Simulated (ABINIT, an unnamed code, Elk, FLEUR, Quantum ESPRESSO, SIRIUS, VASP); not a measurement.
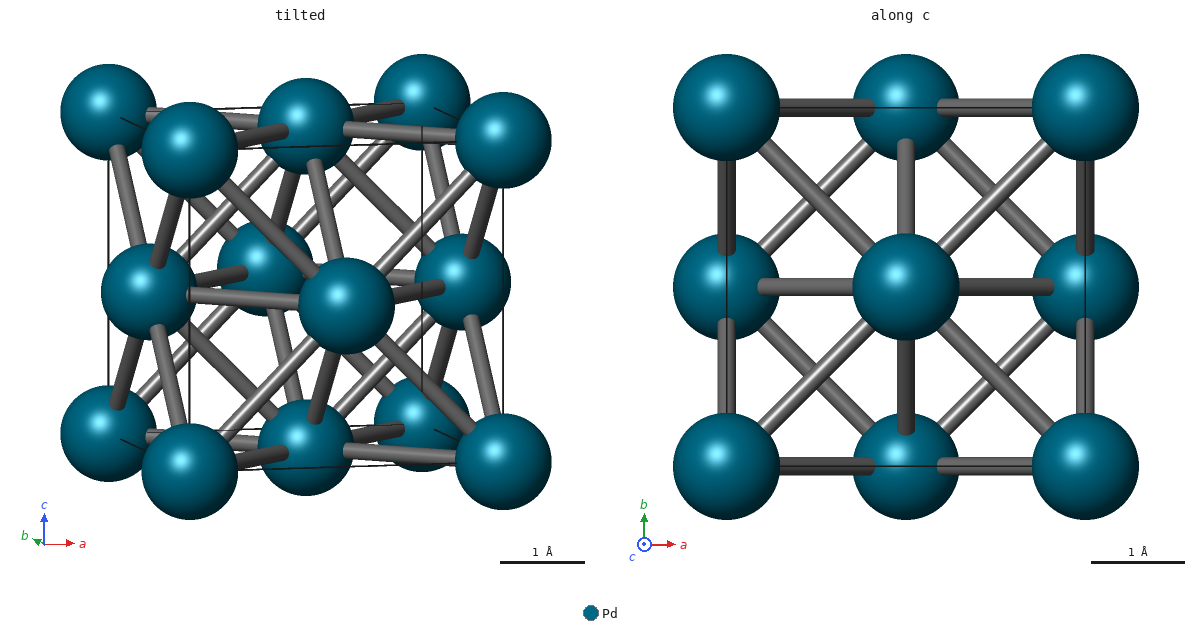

Pd, face-centred cubic (Cu type), space group Fm-3m (No. 225), a = 3.893 Å, b = 3.893 Å, c = 3.893 Å, α = 90.00°, β = 90.00°, γ = 90.00° (14.75 Å³/atom). The figure gives a ball-and-stick picture of the atoms, viewed slightly off an axis and along the c axis. The edges of the conventional unit cell are marked. The cell is a structure as deposited in the Crystallography Open Database.

The cell was scaled uniformly, at fixed shape and fractional positions, in eight programs or potential sets. Alike in all runs: functional PBE; k mesh 12 × 12 × 12 on the run's cell of 1 atom; occupations fermi-dirac, width 0.05 eV; no spin polarisation; no spin-orbit coupling.

Energies from Elk (all-electron):

```tsv
volume (Å³/atom)	E − E(lowest point) (meV/atom)
13.865	87.33
14.160	52.64
14.455	27.70
14.750	11.21
15.045	2.34
15.340	0.00
15.635	3.63
```

**Fit a third-order Birch-Murnaghan equation of state to these points.**

V0 = 15.30 Å³/atom (a0 = 3.941 Å), B0 = 168 GPa and B0′ = 5.5. V0 lies 3.7 % above the volume of the cell as given.

The same fit in all programs:

| program | V0 (Å³/atom) | a0 (Å) | B0 (GPa) | B0′ |
| --- | --- | --- | --- | --- |
| Elk (all-electron) | 15.30 | 3.941 | 168 | 5.5 |
| FLEUR (all-electron) | ? | ? | ? | ? |
| Quantum ESPRESSO (SSSP 1.3 efficiency) | 15.31 | 3.942 | 169 | 5.4 |
| unnamed code (unnamed-code PAW soft_1) | 15.31 | 3.942 | 168 | 5.5 |
| unnamed-code LAPW (all-electron) | 15.30 | 3.941 | 168 | 5.5 |
| SIRIUS (PseudoDojo 0.4.1 standard) | 15.30 | 3.941 | 169 | 5.5 |
| ABINIT (JTH PAW PBE v2.0) | 15.31 | 3.941 | 166 | 5.2 |
| VASP (PBE potentials, release 64 Pd) | 15.29 | 3.940 | 168 | 5.4 |

**Estimate the row of FLEUR (all-electron).**

V0 = 15.30 Å³/atom, a0 = 3.941 Å, B0 = 170 GPa and B0′ = 5.4. The other rows span 15.29 to 15.31 Å³/atom and 166 to 169 GPa.

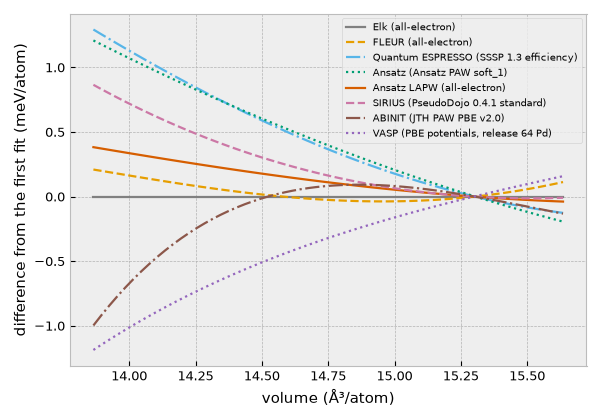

Each fitted curve, counted from its own minimum, less that of Elk (all-electron). With one functional throughout, the spread comes from potentials, basis sets and numerical settings; B0′ is uncertain by a few tenths over so narrow a range.

Wall time of the runs, where recorded: PBE equation of state in the unnamed code (2 runs), 7.1 to 50 s each on one thread. The times give a sense of scale. The hosts were shared, and the unnamed code was a development build. The version of Quantum ESPRESSO was 7.5.
